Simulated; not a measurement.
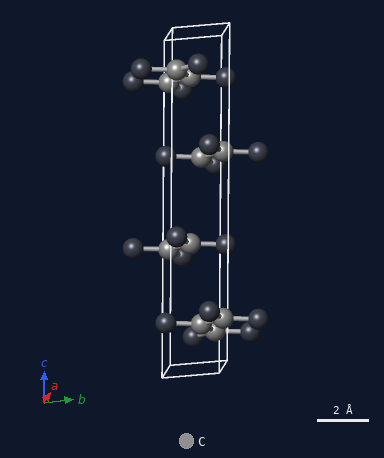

This ball-and-stick model is shown from a general direction. One conventional unit cell is framed, with atoms on its boundary repeated. Bonded atoms from the next cells complete the picture, in fainter colours.

C, space group P-1 (No. 2), a = 2.44 Å, b = 2.44 Å, c = 13.49 Å, α = 88.44°, β = 86.88°, γ = 60.03°.

Results below were computed with DFT LDA, scalar-relativistic, plane waves, PAW; the settings were a 420 eV plane-wave basis, k-points about 0.14 Å⁻¹ apart, Gaussian smearing of 0.15 eV, no spin polarisation.

What does the calculation say: metal or gapped?

No gap: in this calculation bands cross the Fermi level.

How far is the cell from zero pressure?

The computed pressure is 0.0 GPa, close to zero.

The initial geometry was a structure listed in the Materials Project. The cell was then strained or its atoms displaced on purpose. It was run through an electronic-structure code as a DFT input.

Timing: the LDA single point behind this (8 atoms in its input) took 26 s on 2 threads of Intel Xeon 6975P-C (Granite Rapids), with a peak memory of 1.3 GiB. The host was shared with other jobs. The program was a development build.
